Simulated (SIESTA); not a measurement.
# MgO: 7 runs along one coordinate

System: MgO (4 atoms in the cell).
Method: Kohn-Sham DFT of a periodic cell, LDA, PseudoDojo 0.4 standard, converted to PSML, no spin polarisation (SIESTA 5.4.2).

The 7 runs differ only in the geometry, by an even scaling of the cell at fixed fractional positions. The structure derives from a Materials Project entry.

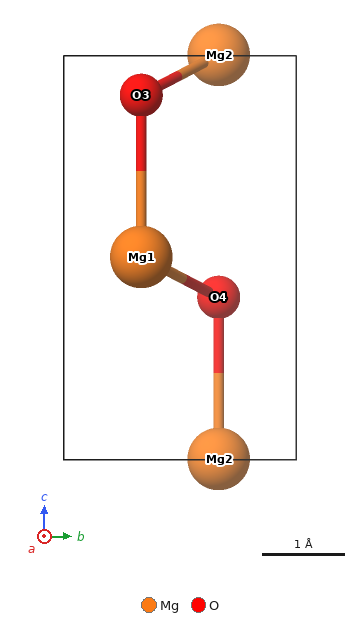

Figure 1. The structure of run 4 (ball-and-stick view of the cell of the calculation, along the a axis; atoms are numbered from 1 in the order of the input). An atom can appear more than once, as a periodic image.

**Input of run 4**
```
SystemName                      MgO
SystemLabel                     MgO
NumberOfSpecies                 2
NumberOfAtoms                   4
%block ChemicalSpeciesLabel
  1  12 Mg
  2   8 O
%endblock ChemicalSpeciesLabel

LatticeConstant                 1.0 Ang
%block LatticeVectors
     3.3077869865     0.0000000000     0.0000000000
    -1.6538934933     2.8646275606     0.0000000000
     0.0000000000     0.0000000000     4.9828816700
%endblock LatticeVectors
AtomicCoordinatesFormat         Fractional
%block AtomicCoordinatesAndAtomicSpecies
     0.6666666667     0.3333333333     0.5021597400  1  Mg
     0.3333333333     0.6666666667     0.0021597400  1  Mg
     0.6666666667     0.3333333333     0.9024402600  2  O
     0.3333333333     0.6666666667     0.4024402600  2  O
%endblock AtomicCoordinatesAndAtomicSpecies

%block kgrid.MonkhorstPack
    9   0   0  0.0
    0   9   0  0.0
    0   0   6  0.0
%endblock kgrid.MonkhorstPack
XC.Functional                   LDA
XC.Authors                      PW92
PAO.BasisSize                   DZP
PAO.EnergyShift                 0.003 Ry
Mesh.Cutoff                     800 Ry
OccupationFunction              FD
ElectronicTemperature           0.05 eV
MaxSCFIterations                120
SCF.MustConverge                false
SCF.Mixer.Method                Pulay
SCF.Mixer.Weight                0.25
SCF.Mixer.History               8
SCF.DM.Tolerance                5.0e-05
SCF.H.Tolerance                 1.0e-03 eV
WriteForces                     true
Charge.Mulliken                 end
%block PAO.Basis
  Mg 4
  n=2 0 2
    2.614 0.000
  n=3 0 2
    8.196 0.000
  n=2 1 2
    2.949 0.000
  n=3 1 1
    8.196
%endblock PAO.Basis
```

Command:
```bash
siesta MgO.fdf > MgO.out 2>&1
```

Lattice vectors (Å) and fractional positions of run 4:
```
   3.307787    0.000000    0.000000
  -1.653893    2.864628    0.000000
   0.000000    0.000000    4.982882
Mg  0.666667  0.333333  0.502160
Mg  0.333333  0.666667  0.002160
O   0.666667  0.333333  0.902440
O   0.333333  0.666667  0.402440
```

Run 5 differs from it as follows:
```diff
-     3.3077869865     0.0000000000     0.0000000000
-    -1.6538934933     2.8646275606     0.0000000000
-     0.0000000000     0.0000000000     4.9828816700
+     3.3296934990     0.0000000000     0.0000000000
+    -1.6648467495     2.8835991569     0.0000000000
+     0.0000000000     0.0000000000     5.0158818481
```

**Results, with one run withheld**

```tsv
run	volume per atom (Å³)	free energy per atom, from the lowest run given (meV)	pressure (GPa)	gap on the mesh (eV)
1	11.096	16.39	8.29	3.60
2	11.332	6.58	5.09	3.48
3	11.568	1.26	2.19	3.36
4	11.804	0.00	−0.43	3.25
5	12.040	?	?	?
6	12.276	8.15	−4.93	3.04
7	12.512	16.85	−6.85	2.95
```

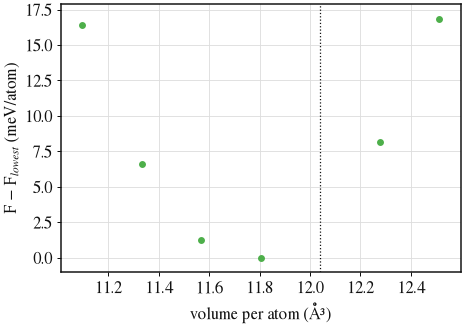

Figure 2. Free energy per atom of the runs given; the dotted line marks run 5.

Fit the runs given and predict run 5.

A cubic polynomial in V^(−2/3) (the Birch–Murnaghan form), fitted to the 6 runs given, misses them by at most 0.01 meV per atom. With x = V^(−2/3) − 0.19351 Å⁻², it reads F = −0.040709 + 94.505 x + 2.7878e+05 x² + 79573 x³ (meV per atom). At run 5 it gives 2.42 meV per atom, and the run itself gives 2.42. The slope of the fit gives a pressure −dF/dV of −2.80 GPa there, and the run prints −2.80 GPa. The fit has its minimum at 11.763 Å³ per atom, where V d²F/dV² gives 126 GPa. Cell shape and fractional positions are held, so this is the stiffness under even scaling; the relaxed bulk modulus wasn't computed. The gap on the mesh goes, without turning, from 3.60 eV in run 1 to 2.95 eV in run 7; run 5 has 3.15 eV. These are gaps of this functional on this mesh, which can miss the band edges; they aren't the measured gap.

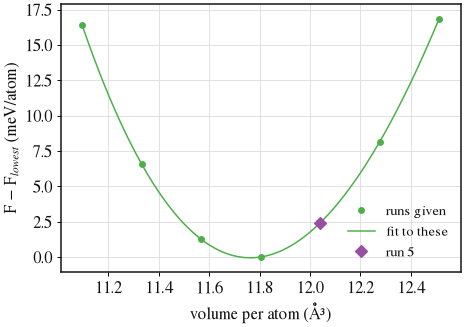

Figure 3. The fit and the withheld run.

**Some lines of the output (run 5)**
```
[...]
outcell: Cell volume (Ang**3)        :     48.1600
stepf: Fermi-Dirac step function
siesta: Etot    =     -4123.494468
siesta: FreeEng =     -4123.494468
        iscf     Eharris(eV)        E_KS(eV)     FreeEng(eV)     dDmax    Ef(eV) dHmax(eV)
siesta: E_KS(eV) =            -4129.6827
siesta: E_KS - E_eggbox =     -4129.6827
siesta: Etot    =     -4129.682683
siesta: FreeEng =     -4129.682683
siesta:         Fermi =      -6.827893
siesta: Cell volume =         48.159996 Ang**3
    Orbital volume contribution        =           2.621501 eV
```

Notes: Points of doubt noted for this run: mulliken charges of long orbitals. With a small basis of atomic orbitals these values can differ much from converged plane-wave results.

Cost: 7 timed runs behind this (LDA single point; inputs of 4 atoms) took 31 to 35 s of wall time each (median 33 s), on one thread of Arm Neoverse V2. Launch command of the longest: `siesta < MgO.fdf > MgO.out 2>&1`. The hosts were shared, so the times are rough.
